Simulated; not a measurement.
A periodic structure is given below.

```
CELL_PARAMETERS angstrom
3.81161 0.00000 0.00000
-1.90581 3.30095 0.00000
0.00000 0.00000 6.19478
ATOMIC_POSITIONS crystal
Si 0.33333 0.66667 0.06183
Si 0.66667 0.33333 0.56183
Si 0.33333 0.66667 0.43817
Si 0.66667 0.33333 0.93817
```

What would you see if this were drawn?

The element is silicon. Its lattice is primitive hexagonal, its space group P6_3/mmc (No. 194). In terms of structure types, this is hexagonal diamond (lonsdaleite type). The cell holds four atoms. Each Si is bonded to four Si in a tetrahedral arrangement at 2.33 Å. The bonds build a three-dimensional framework.

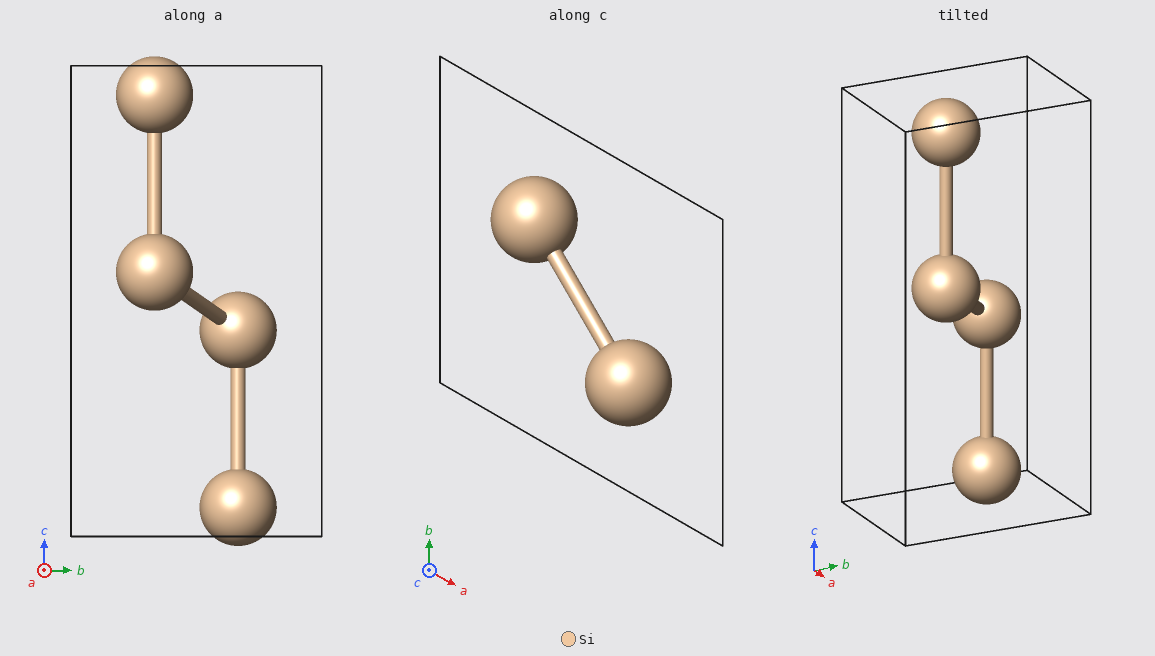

View along the a axis, along the c axis and slightly off an axis, drawn as a ball-and-stick model. The box is the conventional unit cell; atoms on or close to its faces, edges and corners are drawn wherever they repeat. Colours: silicon light orange.

The structure was taken from a structure listed in the Materials Project. Later steps of the study changed the cell or its atoms. A calculation with the program used it as input.

Timing: the run behind this (4 atoms in its input, 2 SCF iterations) took 3.8 s (wall time) on one thread of Intel Xeon Platinum 8488C (Sapphire Rapids), with a peak memory of 0.38 GiB. The host was shared, and the program was a development build.
